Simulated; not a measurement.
System: GePt.

Space group Pnma; the calculation finds a residual pressure of about 8 GPa at this fixed cell. Spin-orbit coupling, left out here, splits and shifts the levels of such heavy elements, by tenths of an eV up to several eV.

```yaml
crystal:
  lattice:
    - [5.71900, 0.00000, 0.00000]
    - [0.00000, 3.69700, 0.00000]
    - [0.00000, 0.00000, 6.08400]
  atoms:
    - { symbol: Ge, position: [0.18500, 0.25000, 0.59000] }
    - { symbol: Ge, position: [0.31500, 0.75000, 0.09000] }
    - { symbol: Ge, position: [0.68500, 0.25000, 0.91000] }
    - { symbol: Ge, position: [0.81500, 0.75000, 0.41000] }
    - { symbol: Pt, position: [0.99950, 0.25000, 0.19080] }
    - { symbol: Pt, position: [0.50050, 0.75000, 0.69080] }
    - { symbol: Pt, position: [0.49950, 0.25000, 0.30920] }
    - { symbol: Pt, position: [0.00050, 0.75000, 0.80920] }
```

Level of theory: DFT PBE, scalar-relativistic, plane waves, PAW.

Question: Which states lie at the band edges, or at the Fermi level if it is a metal?

Answer: The calculation finds no gap at the Fermi level.
The states at the Fermi level: Pt 5d (45 %), Ge 4p (35 %) and Ge 4s (15 %) by Löwdin projection on a minimal orbital set; in space Pt about 70 % and Ge about 30 %. The two measures disagree here: the projection uses a minimal set of atomic orbitals, while the spatial cells share out diffuse density by volume.

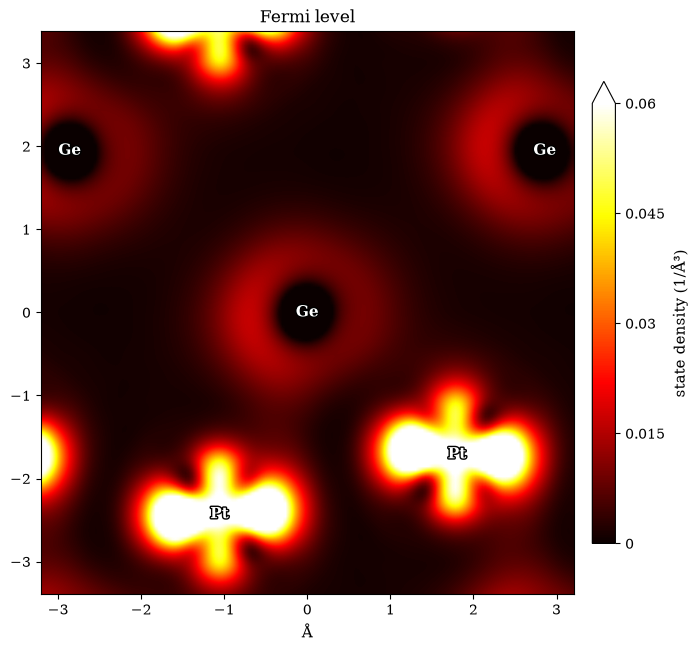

Computed densities of these states (window −0.25 to +0.25 eV about the Fermi level) on the (010) plane of the conventional cell.

The plotted fields are those of the smooth pseudo-waves, so they aren't physical inside the PAW spheres.

Time and hardware: of two timed runs behind this (inputs of 8 atoms), the shorter needed 1.7 min of wall time and the longer 2.4 min, on 2 threads of Arm Neoverse N1. Launch command: `dft run input.yaml --threads 2 --pin off --max-ram 4096MiB --backend cpu --events-out ev --progress --plain --runs-dir out`. The hosts were shared, and the program was a development build.
